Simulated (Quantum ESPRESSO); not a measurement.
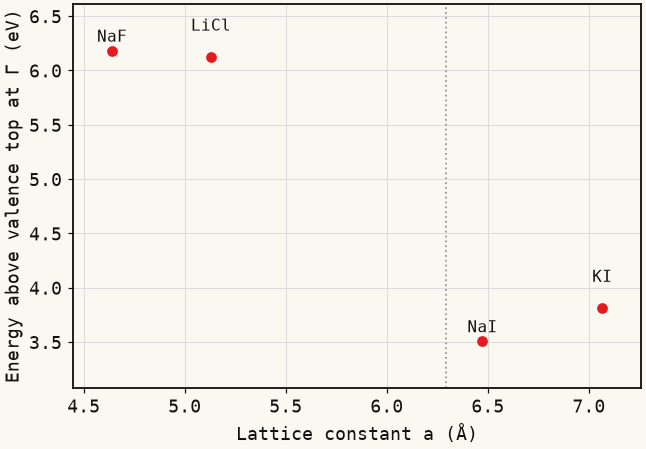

Lowest conduction level at Γ, counted from the valence-band top at Γ, for five rocksalt crystals against the lattice constant, each in its database cell. All by Quantum ESPRESSO with PBEsol, without spin-orbit coupling, no moments; potentials: PseudoDojo 0.4.1 SR PBEsol standard.

| compound | a (Å) | k mesh | Γ (eV) |
| --- | --- | --- | --- |
| NaF | 4.640 | 10×10×10 | 6.18 |
| LiCl | 5.130 | 9×9×9 | 6.13 |
| NaI | 6.473 | 7×7×7 | 3.51 |
| KI | 7.066 | 7×7×7 | 3.82 |

Question: KCl (a = 6.293 Å, dotted line) is left out. Estimate its value at Γ.

Answer: A straight line through the other values at Γ gives 4.35 eV. The run gives 5.03 eV at Γ, so the line misses by 0.68 eV: a straight line in the lattice constant doesn't capture this level.

Question: Does the value at Γ follow the lattice constant?

Answer: Loosely: it tends to fall by about 1.1 eV per Å (correlation −0.91). More than one element changes from compound to compound, so size isn't the only cause. The lowest value is 3.51 eV (NaI) and the highest 6.18 eV (NaF).

LDA, GGA and most meta-GGA functionals understate gaps. NaI and KI: spin-orbit coupling is left out, which matters for I. The cells aren't all at rest for this functional, so they lie at different pressures.

Run times: 5 timed runs behind this (PBEsol band structure; inputs of 2 atoms) needed 25 s to 1.7 min of wall time each (median 68 s), on one thread of various Arm Neoverse and Intel Xeon processors. The hosts were shared with other jobs, which can slow a run. Quantum ESPRESSO was version 7.5.
